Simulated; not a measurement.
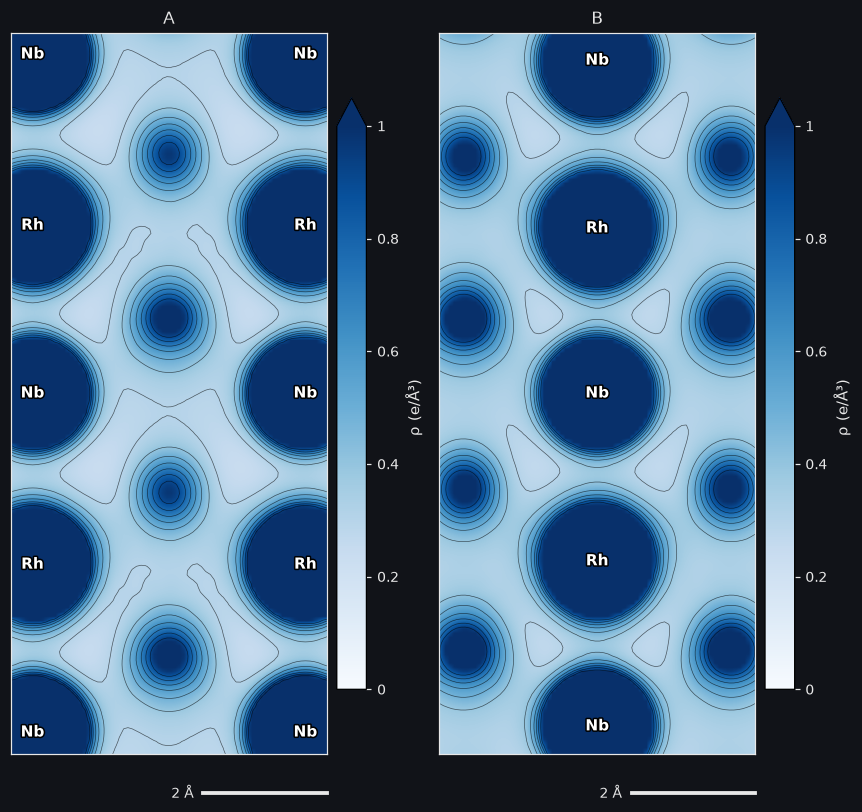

NbRh. The valence charge density (pseudo) of two cells that differ in size, on the (011) plane of each (indices in the axes of the calculation cell), at one length scale and on one colour scale; one has 13.6 and the other 14.3 Å³ an atom.

Space group Pmma; computed without spin polarisation.

The calculation used an electronic-structure code, DFT PBEsol, scalar-relativistic, plane waves, PAW.

Core electrons are frozen (PAW), and the valence fields are smoothed inside the atomic spheres.

The larger cell:

```cif
data_structure
_symmetry_space_group_name_H-M 'P 1'
_symmetry_Int_Tables_number 1
_cell_length_a 4.4110
_cell_length_b 2.7367
_cell_length_c 4.7478
_cell_angle_alpha 90.000
_cell_angle_beta 90.000
_cell_angle_gamma 90.000
_cell_volume 57.31
loop_
_atom_site_label
_atom_site_type_symbol
_atom_site_fract_x
_atom_site_fract_y
_atom_site_fract_z
_atom_site_occupancy
Nb1 Nb 0.25000 0.00000 0.19104 1
Nb2 Nb 0.75000 0.00000 0.80896 1
Rh1 Rh 0.25000 0.50000 0.68455 1
Rh2 Rh 0.75000 0.50000 0.31545 1
```

The smaller cell: a = 4.330 Å, b = 2.687 Å, c = 4.662 Å, α = 90.00°, β = 90.00°, γ = 90.00°.

Which is the denser cell? Describe the effect of the change.

Answer. Panel B is the smaller cell, by 5 % in volume. From the larger cell to the smaller, one Nb–Rh contact goes from 2.71 to 2.67 Å, and the density at its midpoint from 0.36 to 0.39 e/Å³; the pressure goes from 20 to 40 GPa.

Run times: of two timed runs behind this (inputs of 4 atoms), the shorter took 65 s of wall time and the longer 80 s, on one thread of Intel Xeon 6975P-C (Granite Rapids). Launch command: `dft run input.yaml --threads 1 --pin off --max-ram 2560MiB --backend cpu --events-out ev --progress --plain --runs-dir out`. The hosts were shared, and the program was a development build.
